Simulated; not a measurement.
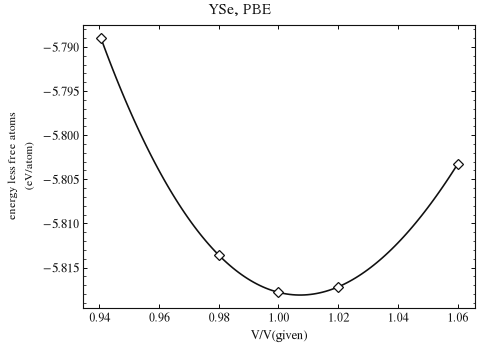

Plotted: energy less free atoms against V/V(given) for YSe, space group Fm-3m (No. 225).

Starting cell:
```yaml
crystal:
  lattice:
    - [0.00000, 2.87838, 2.87838]
    - [2.87838, 0.00000, 2.87838]
    - [2.87838, 2.87838, 0.00000]
  atoms:
    - { symbol: Y, position: [0.50000, 0.50000, 0.50000] }
    - { symbol: Se, position: [0.00000, 0.00000, 0.00000] }
```

How it was computed, with an electronic-structure code: periodic Kohn-Sham DFT of a crystal at fixed atoms, scaled to the stated factor times the given cell; pressure positive in compression, energy less spherical unpolarised free atoms. Level: PBE.

- method: all-electron LAPW
- relativity: scalar
- k mesh: 11×11×11
- occupations: Fermi–Dirac
- smearing width: 0.03 eV
- basis error target: 0.5 (meV/atom)
- nucleus: Gaussian

V(given) is 23.85 Å³/atom.

From this curve and the settings, what does the calculation give for the pressure at the same points?

The pressure falls from 6.235 GPa at V/V(given) 0.941 to −3.583 GPa at 1.060, and changes sign near 1.007.

```csv
V/V(given),pressure (GPa)
0.941,6.235
0.980,2.273
1.000,0.566
1.020,-0.968
1.060,-3.583
```

Time and hardware: 5 timed runs behind this (inputs of 2 atoms) took 13 to 21 s of wall time each (median 16 s), on one thread (processor not recorded). The program was a development build.
